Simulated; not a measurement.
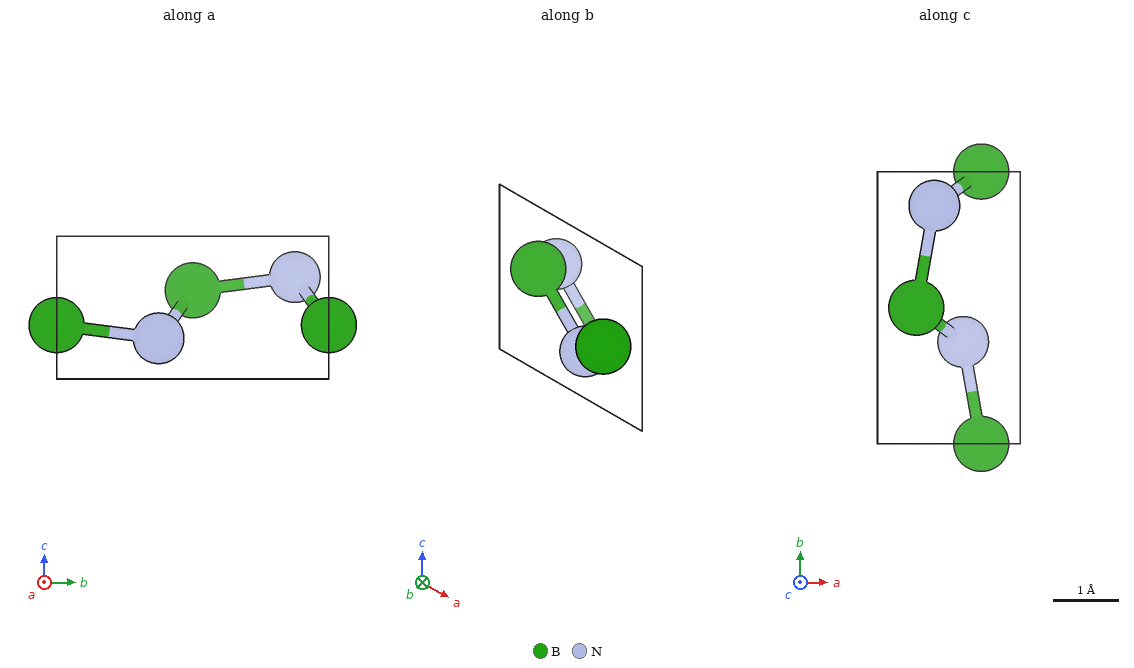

Ball-and-stick drawing of the structure, looking along the a axis, along the b axis and along the c axis. The box is the conventional unit cell; atoms on or close to its faces, edges and corners are drawn wherever they repeat.

The lattice constants are a = 2.555 Å, b = 4.225 Å, c = 2.555 Å, α = 90.00°, β = 120.00°, γ = 90.00°.

Bonds shown: B–N up to 1.80 Å (cut-off distances).

> What is the formula unit?

BN. The cell holds 2 B, 2 N, counting shared atoms by their share.

> Which of the 230 space groups is it?

P2_1 (No. 4), with B on 2a and N on 2a.

> Describe the connectivity.

The bonds build a three-dimensional framework.

The initial geometry was a structure listed in the Materials Project. The cell was then strained or its atoms displaced on purpose. It was run through an electronic-structure code as a DFT input.

At this level of theory the cell isn't at rest (force components up to 1.2 eV/Å), so its distances can differ from those at equilibrium, the more so the softer the solid.

The PBE single point behind this (8 atoms in its input) took 3.5 s of wall time on 2 threads of AMD EPYC 9R45 (Zen 5), with a peak memory of 0.55 GiB. Launch command: `dft run input.yaml --threads 2 --pin off --max-ram 5120MiB --backend cpu --events-out ev --progress --plain --runs-dir out`. The host was shared, and the program was a development build.
